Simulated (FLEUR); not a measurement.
# MnAu (Pm-3m) in FLEUR: convergence with k mesh

Aim: find how far k mesh must go before the results for MnAu settle, at PBE. This setting moves, with any that are tied to it; all else stays.

Program: FLEUR MaX-R8.1 (later development tree). These are calculated values, not measurements. Logs are shortened: lines on timing, memory, paths and dates and some standing lists are left out, and cuts for length are marked.

### Step 1. Starting point

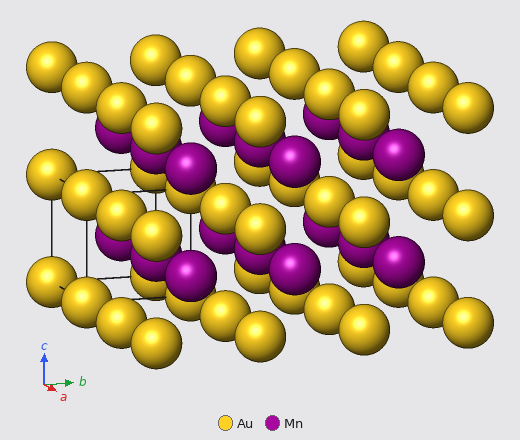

The structure, seen slightly off an axis (gold amber, manganese purple).

The cell comes from a database or a generator and needn't be the stable form of this composition.

### Step 2. With k mesh 2 × 2 × 2

The input, inp.xml:

```xml
<?xml version="1.0" encoding="UTF-8" standalone="no"?>
<fleurInput fleurInputVersion="0.39">
   <comment>
      MnAu                                                                                                
   </comment>
   <calculationSetup>
      <cutoffs Kmax="4.1" Gmax="12.7" GmaxXC="12.7" numbands="0"/>
      <scfLoop itmax="60" minDistance="0.00001" maxIterBroyd="15" imix="Anderson" alpha="0.05" precondParam="0.0" spinf="2.0" sdNocoIR="T"/>
      <coreElectrons ctail="T" frcor="F" kcrel="0" coretail_lmax="0"/>
      <xcFunctional name="pbe" relativisticCorrections="F"/>
      <magnetism jspins="2"/>
      <soc l_soc="F" theta="0.0" phi="0.0" spav="F"/>
      <expertModes spex="0" secvar="F"/>
      <geometryOptimization l_f="T" forcealpha="1.0" forcemix="BFGS" epsdisp="0.0005" epsforce="0.0002"/>
      <ldaU l_linMix="F" mixParam="0.05" spinf="1.0"/>
   </calculationSetup>
   <cell>
      <bzIntegration valenceElectrons="34.0" mode="hist" fermiSmearingEnergy="0.00183747">
         <kPointListSelection listName="default-1"/>
         <!-- k-points included here -->
         <xi:include xmlns:xi="http://www.w3.org/2001/XInclude" href="kpts.xml"> </xi:include>
      </bzIntegration>
      <!-- symmetry operations included here -->
      <xi:include xmlns:xi="http://www.w3.org/2001/XInclude" href="sym.xml"> </xi:include>
      <bulkLattice scale="1.0">
         <bravaisMatrix>
            <row-1>    6.0617842262754751     0.0000000000000000     0.0000000000000000</row-1>
            <row-2>    0.0000000000000000     6.0617842262754751     0.0000000000000000</row-2>
            <row-3>    0.0000000000000000     0.0000000000000000     6.0617842262754751</row-3>
         </bravaisMatrix>
      </bulkLattice>
   </cell>
   <atomSpecies>
      <species name="Gold (Au)" element="Au" atomicNumber="79">
         <mtSphere radius="2.41" gridPoints="803" logIncrement="0.017"/>
         <atomicCutoffs lmax="10" lnonsphr="10"/>
         <electronConfig flipSpins="F">
            <coreConfig>(1s1/2) (2s1/2) (2p1/2) (2p3/2) (3s1/2) (3p1/2) (3p3/2) (4s1/2) (3d3/2) (3d5/2) (4p1/2) (4p3/2) (4d3/2) (4d5/2) (4f5/2) (4f7/2)</coreConfig>
            <valenceConfig>(5s1/2) (5p1/2) (5p3/2) (6s1/2) (5d3/2) (5d5/2)</valenceConfig>
            <stateOccupation state="(6s1/2)" spinUp="0.500000" spinDown="0.500000"/>
         </electronConfig>
         <energyParameters s="6" p="6" d="5" f="5"/>
         <lo type="SCLO" l="0" n="5" eDeriv="0"/>
         <lo type="SCLO" l="1" n="5" eDeriv="0"/>
         <lo type="SCLO" l="1" n="5" eDeriv="1"/>
         <lo type="SCLO" l="2" n="5" eDeriv="2"/>
         <lo type="SCLO" l="3" n="5" eDeriv="2"/>
      </species>
      <species name="Manganese 4.001" element="Mn" atomicNumber="25">
         <mtSphere radius="2.41" gridPoints="803" logIncrement="0.015"/>
         <atomicCutoffs lmax="10" lnonsphr="10"/>
         <electronConfig flipSpins="F">
            <coreConfig>(1s1/2) (2s1/2) (2p1/2) (2p3/2)</coreConfig>
            <valenceConfig>(3s1/2) (3p1/2) (3p3/2) (4s1/2) (3d3/2) (3d5/2)</valenceConfig>
            <stateOccupation state="(3d3/2)" spinUp="1.5005" spinDown="0.4995"/>
            <stateOccupation state="(3d5/2)" spinUp="3.0" spinDown="0.0"/>
         </electronConfig>
         <energyParameters s="4" p="4" d="3" f="4"/>
         <lo type="SCLO" l="0" n="3" eDeriv="0"/>
         <lo type="SCLO" l="1" n="3" eDeriv="0"/>
         <lo type="SCLO" l="1" n="3" eDeriv="1"/>
         <lo type="SCLO" l="2" n="3" eDeriv="2"/>
         <lo type="SCLO" l="3" n="4" eDeriv="2"/>
      </species>
   </atomSpecies>
   <atomGroups>
      <atomGroup species="Gold (Au)">
         <relPos label="                   1">.0000000000 .0000000000 .0000000000</relPos>
         <force calculate="T" relaxXYZ="TTT"/>
      </atomGroup>
      <atomGroup species="Manganese 4.001">
         <relPos label="                   2">1.000/2.000 1.000/2.000 1.000/2.000</relPos>
         <force calculate="T" relaxXYZ="TTT"/>
      </atomGroup>
   </atomGroups>
   <output dos="F" band="F" slice="F">
      <checks vchk="F" cdinf="F"/>
      <bandDOS minEnergy="-.5*Htr" maxEnergy="0.5*Htr" sigma="0.015" storeEVData="T"/>
      <vacuumDOS vacdos="F" integ="F" star="F" nstars="0" locx1="0.0" locy1="0.0" locx2="0.0" locy2="0.0" nstm="0" tworkf="0.0"/>
      <unfoldingBand unfoldBand="F" supercellX="1" supercellY="1" supercellZ="1"/>
      <plotting iplot="0" polar="F">
         <plot TwoD="T" vec1="  1.0  0.0  0.0" vec2="  0.0  1.0  0.0" vec3="  0.0  0.0  1.0" zero="  0.0  0.0  0.0" file="plot"/>
      </plotting>
      <chargeDensitySlicing numkpt="0" minEigenval="0.0" maxEigenval="0.0" nnne="0" pallst="F"/>
      <specialOutput eonly="F"/>
      <moessbauerParams electricFieldGradient="T" isomerShift="T" coreHyperfine="T" valenceHyperfine="T"/>
      <magneticCircularDichroism mcd="F" energyLo="-10.0" energyUp="0.0"/>
   </output>
  <!-- We include the file relax.xml here to enable relaxations (see documentation) -->
  <xi:include xmlns:xi="http://www.w3.org/2001/XInclude" href="relax.xml"> <xi:fallback/> </xi:include>
</fleurInput>
```

The input, crystal.txt:

```
MnAu
&input cartesian=F /
3.2077580700  0.0000000000  0.0000000000
0.0000000000  3.2077580700  0.0000000000
0.0000000000  0.0000000000  3.2077580700
1.8897261246
1.0 1.0 1.0

2
79 0.0000000000  0.0000000000  0.0000000000
25 0.5000000000  0.5000000000  0.5000000000 : 4.001

&kpt div1=2 div2=2 div3=2 gamma=T /
```

Potentials or basis: all-electron, FLAPW.

The run is started by

```
> inpgen -f crystal.txt -profile fastHighL
> # inp.xml edited to the form shown
> fleur_MPI
```

It took 44 s on 1 thread of Arm Neoverse V1, shared host; peak memory 0.08 GiB.

What came out:

- Free energy: -549848.0112 eV
- Band gap on the k mesh: none (metal or under the smearing width)
- Net moment: 5.23 μB per cell
- Site moments: Au +0.19; Mn +4.39 μB
- Valence electrons inside the program's atomic spheres: Au 17.26; Mn 13.63 (radii Au 2.41, Mn 2.41 bohr)

### Step 3. With k mesh 3 × 3 × 3

inp.xml is that of step 2.

crystal.txt, as its differences from that of step 2:

```diff
@@ -12,2 +12,2 @@
 
-&kpt div1=2 div2=2 div3=2 gamma=T /
+&kpt div1=3 div2=3 div3=3 gamma=T /
```

Potentials or basis: all-electron, FLAPW.

The run is started by

```
> inpgen -f crystal.txt -profile fastHighL
> # inp.xml edited to the form shown
> fleur_MPI
```

Wall time 41 s (1 thread of Arm Neoverse V1, shared host); peak memory 0.07 GiB.

What came out:

- Free energy: -549849.0635 eV
- Band gap on the k mesh: none (metal or under the smearing width)
- Net moment: 3.45 μB per cell
- Site moments: Au +0.00; Mn +3.44 μB
- Valence electrons inside the program's atomic spheres: Au 17.18; Mn 13.71 (radii Au 2.41, Mn 2.41 bohr)

### Step 4. With k mesh 4 × 4 × 4

inp.xml is that of step 3.

crystal.txt, as its differences from that of step 3:

```diff
@@ -12,2 +12,2 @@
 
-&kpt div1=3 div2=3 div3=3 gamma=T /
+&kpt div1=4 div2=4 div3=4 gamma=T /
```

The run is started by

```
> inpgen -f crystal.txt -profile fastHighL
> # inp.xml edited to the form shown
> fleur_MPI
```

Run time: 68 s. Hardware: 1 thread of Arm Neoverse V1, shared host; peak memory 0.08 GiB.

Results:

* Free energy: -549849.3836 eV
* Band gap on the k mesh: none (metal or under the smearing width)
* Net moment: 4.34 μB per cell
* Site moments: Au +0.16; Mn +4.07 μB
* Valence electrons inside the program's atomic spheres: Au 17.19; Mn 13.63 (radii Au 2.41, Mn 2.41 bohr)

### Step 5. With k mesh 6 × 6 × 6

inp.xml is that of step 4.

crystal.txt, as its differences from that of step 4:

```diff
@@ -12,2 +12,2 @@
 
-&kpt div1=4 div2=4 div3=4 gamma=T /
+&kpt div1=6 div2=6 div3=6 gamma=T /
```

The run is started by

```
> inpgen -f crystal.txt -profile fastHighL
> # inp.xml edited to the form shown
> fleur_MPI
```

It took 1.9 min on 1 thread of Arm Neoverse V1, shared host; peak memory 0.08 GiB.

Results:

| Quantity | Value |
| --- | --- |
| Free energy | -549849.2604 eV |
| Band gap on the k mesh | none (metal or under the smearing width) |
| Net moment | 4.09 μB per cell |
| Site moments | Au +0.09; Mn +3.92 μB |
| Valence electrons inside the program's atomic spheres | Au 17.19; Mn 13.65 (radii Au 2.41, Mn 2.41 bohr) |

### Step 6. With k mesh 7 × 7 × 7

inp.xml is that of step 5.

crystal.txt, as its differences from that of step 5:

```diff
@@ -12,2 +12,2 @@
 
-&kpt div1=6 div2=6 div3=6 gamma=T /
+&kpt div1=7 div2=7 div3=7 gamma=T /
```

Potentials or basis: all-electron, FLAPW.

The run is started by

```
> inpgen -f crystal.txt -profile fastHighL
> # inp.xml edited to the form shown
> fleur_MPI
```

Run time: 2.2 min. Hardware: 1 thread of Arm Neoverse V1, shared host; peak memory 0.08 GiB.

What came out:

| Quantity | Value |
| --- | --- |
| Free energy | -549849.2775 eV |
| Band gap on the k mesh | none (metal or under the smearing width) |
| Net moment | 4.29 μB per cell |
| Site moments | Au +0.13; Mn +4.05 μB |
| Valence electrons inside the program's atomic spheres | Au 17.19; Mn 13.64 (radii Au 2.41, Mn 2.41 bohr) |

### Step 7. With k mesh 8 × 8 × 8

inp.xml is that of step 6.

crystal.txt, as its differences from that of step 6:

```diff
@@ -12,2 +12,2 @@
 
-&kpt div1=7 div2=7 div3=7 gamma=T /
+&kpt div1=8 div2=8 div3=8 gamma=T /
```

The run is started by

```
> inpgen -f crystal.txt -profile fastHighL
> # inp.xml edited to the form shown
> fleur_MPI
```

Run time: 3.8 min. Hardware: 1 thread of Arm Neoverse V1, shared host; peak memory 0.08 GiB.

Results:

* Free energy: -549849.2692 eV
* Band gap on the k mesh: none (metal or under the smearing width)
* Net moment: 4.06 μB per cell
* Site moments: Au +0.08; Mn +3.91 μB
* Valence electrons inside the program's atomic spheres: Au 17.19; Mn 13.65 (radii Au 2.41, Mn 2.41 bohr)

### Step 8. With k mesh 10 × 10 × 10

inp.xml is that of step 7.

crystal.txt, as its differences from that of step 7:

```diff
@@ -12,2 +12,2 @@
 
-&kpt div1=8 div2=8 div3=8 gamma=T /
+&kpt div1=10 div2=10 div3=10 gamma=T /
```

The run is started by

```
> inpgen -f crystal.txt -profile fastHighL
> # inp.xml edited to the form shown
> fleur_MPI
```

Run time: 4.9 min. Hardware: 1 thread of Arm Neoverse V1, shared host; peak memory 0.09 GiB.

Results:

- Free energy: -549849.2692 eV
- Band gap on the k mesh: none (metal or under the smearing width)
- Net moment: 4.17 μB per cell
- Site moments: Au +0.11; Mn +3.98 μB
- Valence electrons inside the program's atomic spheres: Au 17.19; Mn 13.64 (radii Au 2.41, Mn 2.41 bohr)

### Step 9. With k mesh 12 × 12 × 12

inp.xml is that of step 8.

crystal.txt, as its differences from that of step 8:

```diff
@@ -12,2 +12,2 @@
 
-&kpt div1=10 div2=10 div3=10 gamma=T /
+&kpt div1=12 div2=12 div3=12 gamma=T /
```

Potentials or basis: all-electron, FLAPW.

The run is started by

```
> inpgen -f crystal.txt -profile fastHighL
> # inp.xml edited to the form shown
> fleur_MPI
```

What it wrote:

```text
Welcome to FLEUR        (www.flapw.de)
      MaX-Release 8.1          (www.max-centre.eu)

 ========== k-point set info ==========
 Selected k-point list: default-1
 k-point list type: mesh
 12 x 12 x 12
 Number of k points: 84

 ------------Calculation Setup---------------------------
 Number of MPI-tasks      :            1
 Number of PE/node        :            1
 Number of OMP-threads    :            1
 Most efficient MPI parallelization for:
           1           2           3           4           6           7          12          14          21          28          42          84
 Additional eigenvalue parallelization possible
 Number of basis functions:          350
 Approximate size of matrices (H+S) per k-point:         0.002 GB
 --------------------------------------------------------
 Iteration:     1   Distance:      21.40895126 me/bohr^3
 Iteration:     2   Distance:      14.67887093 me/bohr^3
 Iteration:     3   Distance:       8.30334161 me/bohr^3
 Iteration:     4   Distance:       6.37030517 me/bohr^3
 Iteration:     5   Distance:       4.01498410 me/bohr^3
 Iteration:     6   Distance:       3.45803941 me/bohr^3
 Iteration:     7   Distance:       1.43046578 me/bohr^3
 Iteration:     8   Distance:       1.04999143 me/bohr^3
 Iteration:     9   Distance:       0.39041905 me/bohr^3
 Iteration:    10   Distance:       0.39313368 me/bohr^3
 Iteration:    11   Distance:       0.02983458 me/bohr^3
 Iteration:    12   Distance:       0.01889870 me/bohr^3
 Iteration:    13   Distance:       0.00338943 me/bohr^3
 Iteration:    14   Distance:       0.00159837 me/bohr^3
 Iteration:    15   Distance:       0.00104959 me/bohr^3
 Iteration:    16   Distance:       0.00075502 me/bohr^3
 Iteration:    17   Distance:       0.00068749 me/bohr^3
 Iteration:    18   Distance:       0.00017113 me/bohr^3
 Iteration:    19   Distance:       0.00007986 me/bohr^3
 Iteration:    20   Distance:       0.00002594 me/bohr^3
 Iteration:    21   Distance:       0.00001609 me/bohr^3
 Iteration:    22   Distance:       0.00000594 me/bohr^3

 ********************************************************************
 Run finished successfully
 Stop message:
   Structural relaxation: Done
 ********************************************************************
```

Wall time 8.2 min (1 thread of Arm Neoverse V1, shared host); peak memory 0.09 GiB.

Results:

* Free energy: -549849.2717 eV
* Band gap on the k mesh: none (metal or under the smearing width)
* Net moment: 4.13 μB per cell
* Site moments: Au +0.09; Mn +3.96 μB
* Valence electrons inside the program's atomic spheres: Au 17.19; Mn 13.64 (radii Au 2.41, Mn 2.41 bohr)

### Step 10. The series at a glance

| k mesh | energy less the tightest run, at zero smearing (meV/atom) | largest site moment (μB) | SCF cycles | CPU time (s) | peak memory (GiB) |
| --- | --- | --- | --- | --- | --- |
| 2 × 2 × 2 | 632.86 | 4.39 | 27 | 44 | 0.08 |
| 3 × 3 × 3 | 103.58 | 3.44 | 23 | 41 | 0.07 |
| 4 × 4 × 4 | -56.12 | 4.07 | 23 | 67 | 0.08 |
| 6 × 6 × 6 | 6.82 | 3.92 | 23 | 120 | 0.08 |
| 7 × 7 × 7 | -3.80 | 4.05 | 23 | 130 | 0.08 |
| 8 × 8 × 8 | 1.48 | 3.91 | 24 | 230 | 0.08 |
| 10 × 10 × 10 | 1.48 | 3.98 | 23 | 290 | 0.09 |
| 12 × 12 × 12 | 0.00 | 3.96 | 23 | 490 | 0.09 |

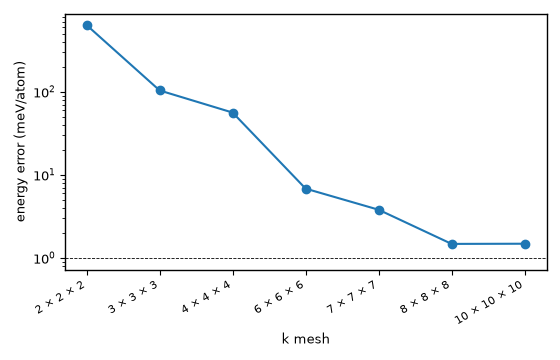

Size of the energy error against the tightest run, which is left out; errors under 0.01 meV/atom are drawn at 0.01, and the dashed line marks 1 meV/atom.

Against the tightest run, the largest site moment stays within 0.02 μB from 10 × 10 × 10 on. Not settled before the last step: the energy (to 1 meV/atom). Meshes of other sizes hit other points, so gaps and Fermi surfaces needn't settle smoothly. The tightest run that finished is the yardstick and may itself not be fully converged.
